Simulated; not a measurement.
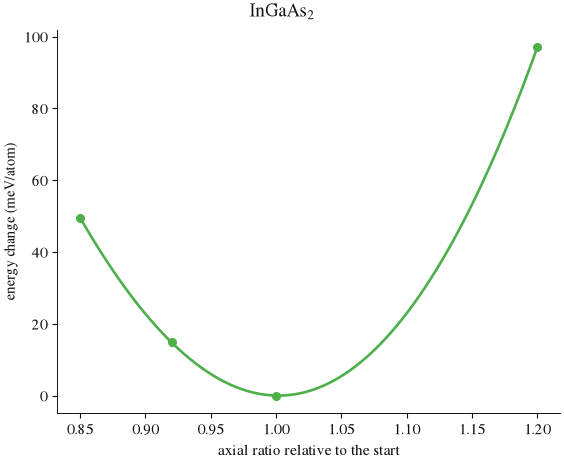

The plot gives the computed energy change against relative axial ratio for InGaAs₂, space group P-4m2 (No. 115).

Structure:
```
CELL_PARAMETERS angstrom
4.14412 0.00000 0.00000
0.00000 4.14412 0.00000
0.00000 0.00000 5.90400
ATOMIC_POSITIONS crystal
In 0.00000 0.00000 0.50000
Ga 0.50000 0.50000 0.00000
As 0.50000 0.00000 0.76971
As 0.00000 0.50000 0.23029
```

How it was computed, with an electronic-structure code: deformation of a crystal at fixed volume, lengths along the axis scaled against those across it, fractional coordinates fixed, by plane-wave density functional theory with PAW datasets, free energies less that of the undisturbed cell; scalar-relativistic. Level: PBEsol, no spin polarisation.

| setting | value |
| --- | --- |
| wave cutoff | 420 eV |
| k mesh | 14×14×10 |
| occupations | Gaussian |
| smearing width | 0.15 eV |
| k shift | (0, 0, 0) (mesh steps) |
| start | relaxed |
| path | tetragonal |
| axis direction | (0, 0, 1) (Cartesian unit vector) |

Tabulate the plotted points.

```json
{"axial ratio relative to the start": "0.85", "energy change (meV/atom)": "49.48"}
{"axial ratio relative to the start": "0.92", "energy change (meV/atom)": "14.79"}
{"axial ratio relative to the start": "1.00", "energy change (meV/atom)": "0.00"}
{"axial ratio relative to the start": "1.20", "energy change (meV/atom)": "96.98"}
```

Note: the atomic fractions, and in a volume scan the shape, are frozen while scaling, which makes layered, chain and framework solids too stiff.

Cost: 4 of the runs behind this (PBEsol single point; inputs of 4 atoms) took 2 to 2.7 min of wall time each, on one thread of Intel Xeon at 2.5 GHz (Skylake/Cascade Lake). Launch command: `dft run input.yaml --threads 1 --pin off --max-ram 2560MiB --backend cpu --events-out ev --progress --plain --runs-dir out`. The hosts were shared, so the times are rough. The program was a development build.
